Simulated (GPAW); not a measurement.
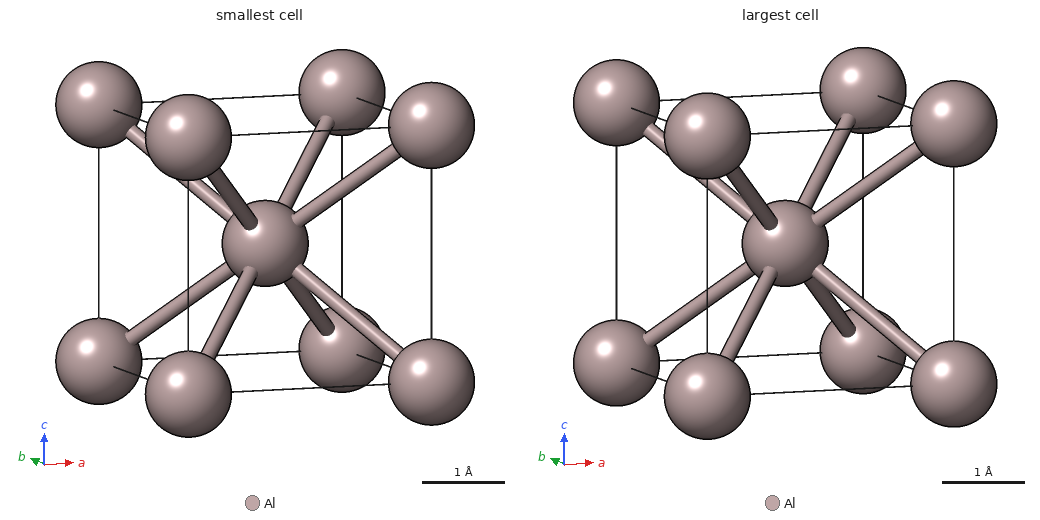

Al, body-centred cubic (W type), space group Im-3m (No. 229), relaxed (cell and atoms, zero pressure) with five choices of dispersion term on top of PBEsol; the smallest and the largest of the relaxed conventional cells are drawn to one scale (sticks follow a distance rule). The start was a structure listed in the Materials Project. This isn't the form of Al at room conditions, which is fcc.

Alike in all runs: GPAW 26.7.0; functional PBEsol; potentials PAW data sets generated in the run's folder for this functional; cutoff 600 eV; k mesh 12 × 12 × 12 on the run's cell of 1 atom; occupations fermi-dirac, width 0.05 eV; no spin polarisation; no spin-orbit coupling. All runs are metallic.

```tsv
level	volume (Å³/atom)	a (Å)
none	?	?
D3(BJ)	15.94	3.171
D3(BJ)-ATM	16.01	3.175
D4	16.22	3.189
D3	16.28	3.193
```

Fill in the row of none.

Volume 16.62 Å³/atom; a 3.215 Å. That is the largest volume of all.

Order the levels by the relaxed volume, smallest first.

D3(BJ) (15.94 Å³/atom), D3(BJ)-ATM (16.01 Å³/atom), D4 (16.22 Å³/atom), D3 (16.28 Å³/atom), none (16.62 Å³/atom). Rows within a few tenths of a per cent can't be told apart.

Caveat: the grids may change between steps; pairwise dispersion terms can overbind metals strongly.

Timing: 5 timed runs behind this needed 11 to 13 s of wall time each (median 11 s), on one thread of Arm Neoverse V2. For example: PBEsol+D3 cell relaxation, 11 s; PBEsol+D3(BJ) cell relaxation, 11 s; PBEsol cell relaxation, 11 s; PBEsol+D4 cell relaxation, 13 s. This isn't a like-for-like benchmark. The hosts were shared with other jobs, which can slow a run.
